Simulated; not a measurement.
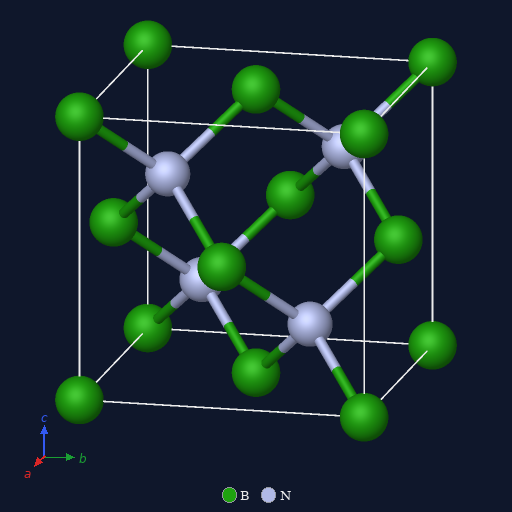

System: BN, space group F-43m (No. 216). The picture shows the conventional cell.

The given structure:
```
CELL_PARAMETERS angstrom
0.00000 1.77449 1.77449
1.77449 0.00000 1.77449
1.77449 1.77449 0.00000
ATOMIC_POSITIONS crystal
B 0.00000 0.00000 0.00000
N 0.75000 0.75000 0.75000
```

Computed with an electronic-structure code: optical phonons of an insulator on the approach to the zone centre along x, y and z with the field of polar modes, imaginary frequencies are negative; plane waves with PAW datasets. Level: PBEsol, no spin polarisation.

wave cutoff 420 eV; k mesh 12×12×12; occupations fixed; pressure 20 GPa.

Predict the polar optical modes, transverse and longitudinal, approaching the zone centre along x.

The transverse (TO, twofold) lines lie at 1109.4 and the longitudinal (LO) ones at 1336.5 cm⁻¹, the same along x, y and z by the cubic symmetry.

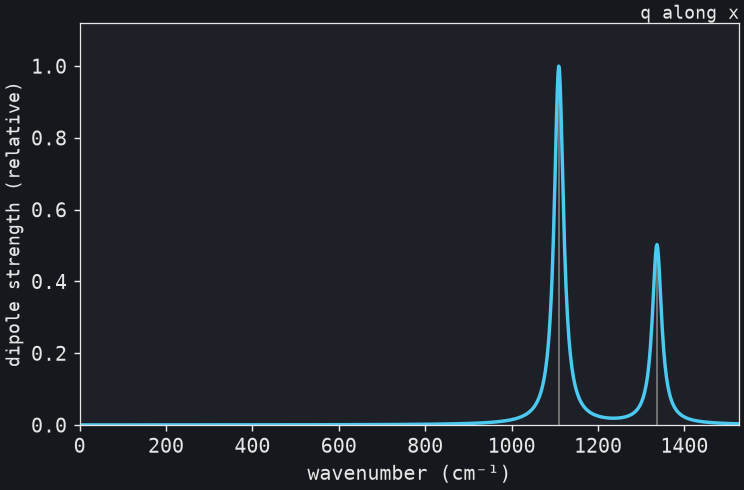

Lines are broadened by Lorentzians of 26 cm⁻¹ full width; the spectrum is scaled to its strongest line.

Run time: the PBEsol phonon run behind this took 13 s (wall time) on one thread of Arm Neoverse V1, with a peak memory of 0.36 GiB. The command was `dft run input.yaml --threads 1 --pin off --max-ram 3072MiB --backend cpu --events-out ev --progress --plain --runs-dir out`. The host was shared, and the program was a development build.
